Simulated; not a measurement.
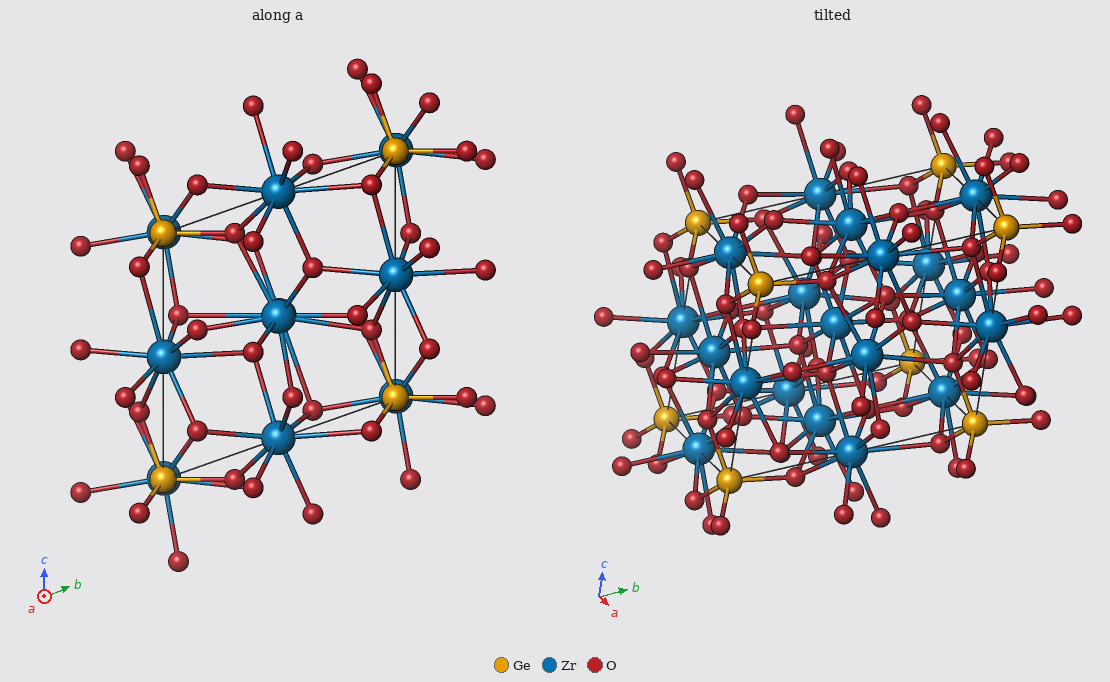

Drawn in the ball-and-stick manner and seen along the a axis and slightly off an axis. The lines enclose the simulation cell; boundary atoms appear with their images. Some atoms of the next cells are drawn as well.

Zr7GeO16, a = 7.23 Å, b = 7.23 Å, c = 7.23 Å, α = 60.00°, β = 60.00°, γ = 60.00°.

The numbers come from DFT PBE, scalar-relativistic, plane waves, PAW, using plane waves up to 420 eV, a 2×2×2 k-point mesh, Gaussian smearing of 0.01 eV, no spin polarisation.

### Is it conducting or gapped at this level?

An insulator at this level, with a gap of 4.02 eV on the k-mesh (the true edges may lie between mesh points, so the gap can be somewhat smaller).

The structure comes from a structure listed in the Materials Project, repeated into a supercell with a point defect put in. The atoms were relaxed in a fixed cell with DFT PBE, scalar-relativistic, plane waves, PAW.

The PBE relaxation behind this (24 atoms in its input) took 13 s of wall time on 4 threads of AMD EPYC 9R45 (Zen 5), with a peak memory of 1.2 GiB. The host was shared, and the program was a development build.
